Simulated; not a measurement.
System: SrC₂, space group R-3m (No. 166).

The given structure:
```
CELL_PARAMETERS angstrom
2.51733 1.45338 2.30666
-2.51733 1.45338 2.30666
0.00000 -2.90676 2.30666
ATOMIC_POSITIONS crystal
Sr 0.00000 0.00000 0.00000
C 0.59156 0.59156 0.59156
C 0.40844 0.40844 0.40844
```

Computed with an electronic-structure code: biaxial strain in the xy plane and strain along z of a crystal, fractional coordinates fixed, by plane-wave density functional theory with PAW datasets, free energies less that of the undisturbed cell, pressure positive in compression. Level: LDA, no spin polarisation.

```tsv
setting	value
wave cutoff	420 eV
k mesh	9×9×9
occupations	Gaussian
smearing width	0.05 eV
k shift	(0, 0, 0) (mesh steps)
start	as given
```

Predict the map of the energy change and pressure over strain zz and strain xx = yy. The grid: strain zz −0.08, −0.04, 0, 0.04, 0.08 ; strain xx = yy −0.08, −0.04, 0, 0.04, 0.08.

At the origin a neighbouring grid point lies 26 meV/atom lower, so the given structure isn't at the minimum of this landscape. The energy change is least, −26 meV/atom, at strain zz of 0 and strain xx = yy of −0.04, and largest, 343 meV/atom, at strain zz of 0.08 and strain xx = yy of 0.08. Near the origin the softest direction lies along strain xx = yy, turned by about 10° so that strain zz takes the opposite sign; the curvature across the valley is 2.9 times that along it. The pressure is least, −16.84 GPa, at strain zz of 0.08 and strain xx = yy of 0.08, and largest, 26.87 GPa, at strain zz of −0.08 and strain xx = yy of −0.08.

Energy change (meV/atom); rows strain xx = yy, columns strain zz:
|  | −0.08 | −0.04 | 0 | 0.04 | 0.08 |
| --- | --- | --- | --- | --- | --- |
| −0.08 | 174 | 27 | −8 | 36 | 133 |
| −0.04 | 135 | −2 | −26 | 28 | 136 |
| 0 | 143 | 15 | 0 | 64 | 181 |
| 0.04 | 181 | 62 | 55 | 128 | 254 |
| 0.08 | 239 | 127 | 129 | 210 | 343 |

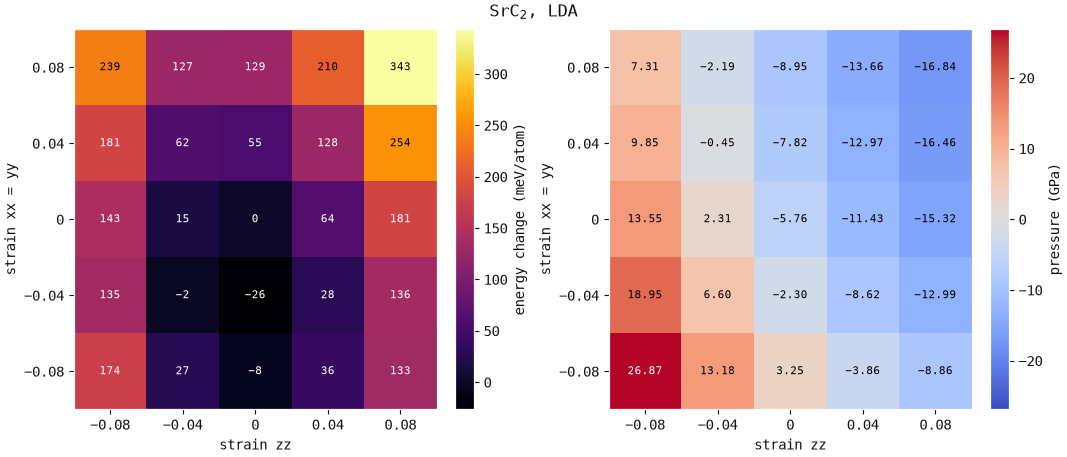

Limits of the calculation: odd k mesh can miss points on the zone edge; reference crystal is not relaxed.

Run times: 25 of the runs behind this (LDA single point; inputs of 3 atoms) took 2.8 to 4.7 s of wall time each (median 3.9 s), on one thread (processor not recorded). Launch command: `dft run input.yaml --threads 1 --pin off --max-ram 1228MiB --backend cpu --events-out ev --progress --plain --runs-dir out`. The program was a development build.
